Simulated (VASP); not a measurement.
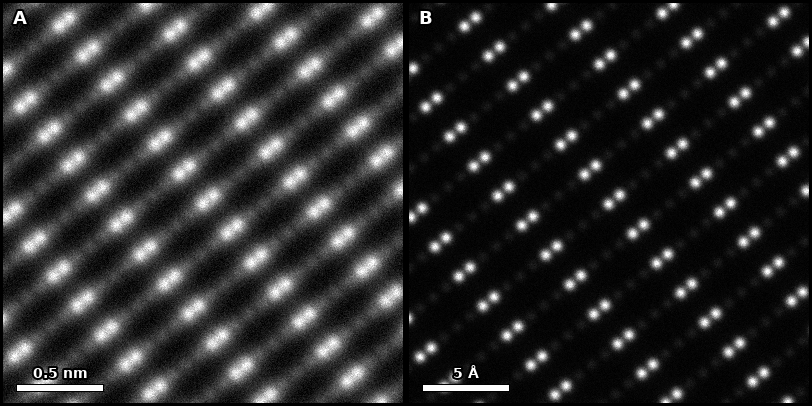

Two simulated images of the same area of Li3Al2 (R-3m, No. 166) along [210], with a probe of 0.50 Å. One is incoherent Z contrast (Z^1.7 per atom), the other the projected potential of neutral atoms blurred by the probe (iDPC-like, thin sample). Brightness is counted from the darkest point of the image. Shot noise was added. Structure: a cell listed in the Materials Project, as set up for an electronic-structure calculation.

**Which panel is which, and how can one tell?**

B is the Z-contrast image and A the potential image. The columns of 1 Li per repeat reach about 9 % of the brightest peak (1 Al) in B but about 31 % in A, mainly since the potential grows much more slowly with atomic number.

Timing: the PBE single point behind this (5 atoms in its input) took 40 s of wall time on one MPI rank of AMD EPYC 9R45 (Zen 5). Launch command: `mpirun -np 1 vasp_std > vasp.out`. The host was shared with other jobs, which can slow a run.
